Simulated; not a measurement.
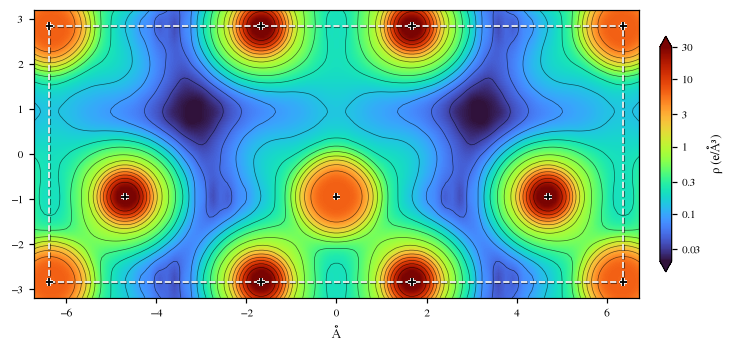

The valence charge density (pseudo) on a plane through atoms (crosses mark nuclei in the plane).

Method: DFT PBE+D3(BJ), scalar-relativistic, plane waves, PAW.

Candidates:
A. ZrSi, a = 3.72 Å, b = 9.86 Å, c = 3.73 Å, α = 90.00°, β = 90.00°, γ = 90.00°. Space group Cmcm.
B. MoSe2, a = 3.28 Å, b = 3.28 Å, c = 12.73 Å, α = 90.00°, β = 90.00°, γ = 120.00°. Space group P6₃/mmc; computed without spin polarisation.

Which system is this?

Answer. Candidate B: MoSe2 on the (110) plane of the conventional cell, which holds Mo and Se. Mo–Se (2.53 Å): ρ at the midpoint is about 0.53 e/Å³.

Of two timed runs behind this (PBE+D3(BJ) cell relaxation), the shorter needed 18 s of wall time and the longer 3.1 min, on 1 to 2 threads of Intel Xeon 6975P-C (Granite Rapids) or Intel Xeon Platinum 8259CL (Skylake/Cascade Lake). Shared hosts; development build.
